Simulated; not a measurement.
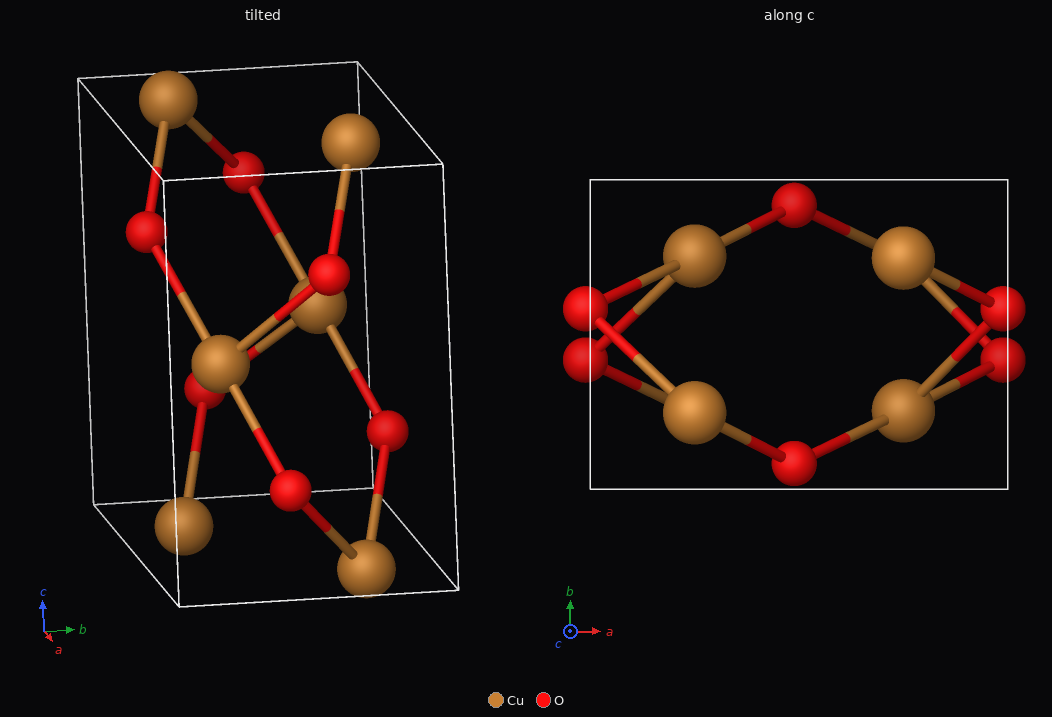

The figure gives a ball-and-stick picture of the atoms, viewed slightly off an axis and along the c axis. The conventional unit cell is outlined; an atom on or near a face, edge or corner is repeated at each equivalent position.

Question: Which compound is drawn?

Answer: CuO. The cell holds 4 Cu, 4 O, counting shared atoms by their share.

Question: Which Bravais lattice does it have?

Answer: Base-centred monoclinic.

Question: State the space group and its number.

Answer: Cc (No. 9), with Cu on 4a and O on 4a.

Question: Does the bonding give isolated units, chains, sheets or a framework?

Answer: The bonds build a three-dimensional framework.

Its origin is a structure as deposited in the Crystallography Open Database. Earlier steps of the study, as a rule a relaxation of our own, may have changed the cell and positions, so they can lie some per cent off the listed ones. It was set up as input for a calculation with the program.

The r2SCAN+U single point behind this (4 atoms in its input) was stopped at its time limit after 3.6 min of wall time on one thread of Intel Xeon Platinum 8259CL (Skylake/Cascade Lake), with a peak memory of 1.3 GiB. The host was shared, so the time is rough. The program was a development build.
